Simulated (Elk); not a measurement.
# PtS2: 7 runs along one coordinate

System: PtS2 (P-3m1, 3 atoms in the cell).
Method: Kohn-Sham DFT of a periodic cell, PBEsol, APW+lo converged, no spin polarisation (Elk 11.2.3 (patched build)).

The 7 runs differ only in the geometry, by an even scaling of the cell at fixed fractional positions. The structure derives from an entry of the Crystallography Open Database.

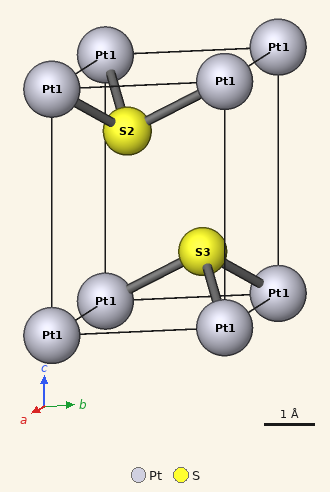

Figure 1. The structure of run 4 (ball-and-stick view of the cell of the calculation, seen slightly off an axis; atoms are numbered from 1 in the order of the input). An atom can appear more than once, as a periodic image.

**Input of run 4**
```
tasks
  0

xctype
  22

rgkmax
  10.0

gmaxvr
  20.0

lmaxapw
  10

lmaxo
  10

nrmtscf
  1.5

nxlo
  2

lorbcnd
  .true.

nempty
  8

epspot
  1e-06

epsengy
  1e-05

maxscl
  120

stype
  3

swidth
  0.001837466

tforce
  .true.

sppath
  './'

avec
  6.69567760477 0.00000000000 0.00000000000
  -3.34783880239 5.79862690131 0.00000000000
  0.00000000000 0.00000000000 9.52195199676

atoms
  2
  'Pt.in'
  1
  0.0000000000 0.0000000000 0.0000000000   0.000 0.000 0.000
  'S.in'
  2
  0.6666666667 0.3333333333 0.7730000000   0.000 0.000 0.000
  0.3333333333 0.6666666667 0.2270000000   0.000 0.000 0.000

ngridk
  9 9 5
```

Command:
```bash
OMP_NUM_THREADS=4 elk
```

Lattice vectors (Å) and fractional positions of run 4:
```
   3.543200    0.000000    0.000000
  -1.771600    3.068501    0.000000
   0.000000    0.000000    5.038800
Pt  0.000000  0.000000  0.000000
S   0.666667  0.333333  0.773000
S   0.333333  0.666667  0.227000
```

Run 6 has the same physical settings and fractional positions; its lattice vectors (Å) are:
```
   3.589826    0.000000    0.000000
  -1.794913    3.108881    0.000000
   0.000000    0.000000    5.105108
```

**Results, with one run withheld**

```csv
run,volume per atom (Å³),"free energy per atom, from the lowest run given (meV)",gap on the mesh (eV)
1,17.165,96.75,1.01
2,17.531,59.65,0.99
3,17.896,32.18,0.97
4,18.261,13.34,0.95
5,18.626,2.22,0.93
6,18.992,?,?
7,19.357,0.00,0.89
```

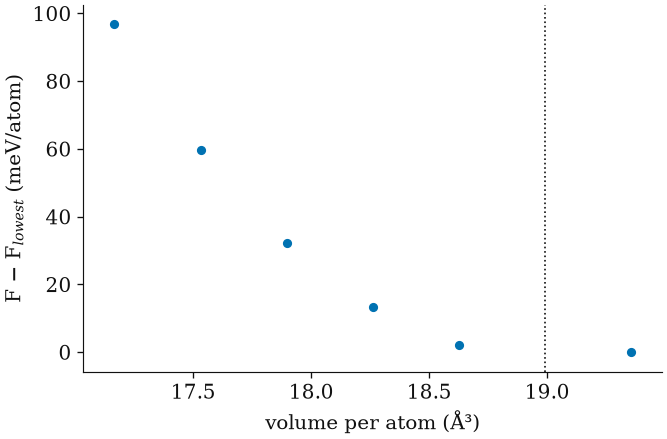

Figure 2. Free energy per atom of the runs given; the dotted line marks run 6.

Fit the runs given and predict run 6.

A cubic polynomial in V^(−2/3) (the Birch–Murnaghan form), fitted to the 6 runs given, misses them by at most 0.02 meV per atom. With x = V^(−2/3) − 0.14498 Å⁻², it reads F = 19.916 + 9244.2 x + 9.8016e+05 x² + 1.9703e+06 x³ (meV per atom). At run 6 it gives −2.01 meV per atom, and the run itself gives −1.98. The fit has its minimum at 19.050 Å³ per atom, where V d²F/dV² gives 140 GPa. Cell shape and fractional positions are held, so this is the stiffness under even scaling; the relaxed bulk modulus wasn't computed and can be far lower in a crystal of layers, chains or molecules like this one. The gap on the mesh goes, without turning, from 1.01 eV in run 1 to 0.89 eV in run 7; run 6 has 0.91 eV. These are gaps of this functional on this mesh, which can miss the band edges; they aren't the measured gap.

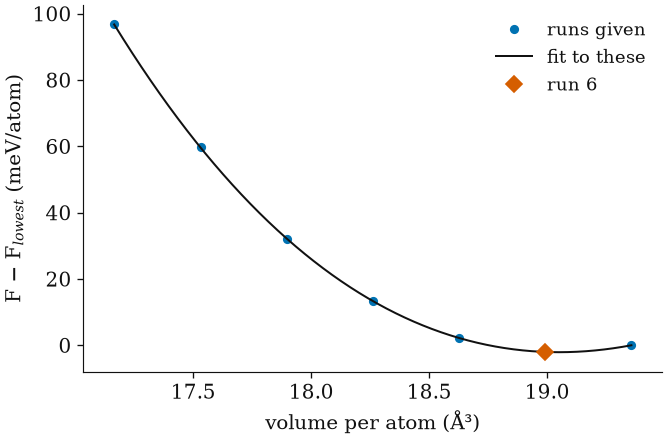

Figure 3. The fit and the withheld run.

**End of the output (run 6)**
```
[...]
   atom 2                    :    13.23293237     (  0.8757242421E-03)
 total in muffin-tins        :    102.3821776
 total calculated charge     :    109.9963744
 total charge                :    110.0000000
 error                       :   0.3625565890E-02

┌──────────────────────────────┐
│ Self-consistent loop stopped │
└──────────────────────────────┘

Warning : core states of species 1 leak from the muffin-tin :   0.1886068892E-02

Warning : core states of species 2 leak from the muffin-tin :   0.8757242421E-03

Wrote STATE.OUT

Warning : forces can be off the total's slope at a low rgkmax or by a GGA

Forces :
 species :    1 (Pt)
  atom :    1
   Hellmann-Feynman          :     0.00000000   -0.00000000    0.00000000
   IBS                       :     0.00000000    0.00000000   -0.00000000
   total force               :     0.00000000   -0.00000000    0.00000000
   total magnitude           :     0.00000000
 species :    2 (S)
  atom :    1
   Hellmann-Feynman          :    -0.00000000    0.00000000   -0.64395473
   IBS                       :     0.00000000   -0.00000000    0.63613203
   total force               :     0.00000000   -0.00000000   -0.00782270
   total magnitude           :     0.00782270
  atom :    2
   Hellmann-Feynman          :     0.00000000    0.00000000    0.64395473
   IBS                       :    -0.00000000   -0.00000000   -0.63613203
   total force               :    -0.00000000    0.00000000    0.00782270
   total magnitude           :     0.00782270
```

Warnings of the run: core states of species 1 leak from the muffin-tin; core states of species 2 leak from the muffin-tin; forces can be off the total's slope: 2 to 8 per cent in diamond at rgkmax 7 and under, 4e-4 Ha/bohr in iron by PBE: check them with a larger rgkmax. Spin–orbit coupling is left out, which matters for Pt.

Run times: 7 timed runs behind this (PBEsol equation of state; inputs of 3 atoms) needed 8.1 to 9.3 min of wall time each (median 8.9 min), on 4 threads of Intel Xeon at 2.5 GHz (Skylake/Cascade Lake). The hosts were shared with other jobs, which can slow a run.
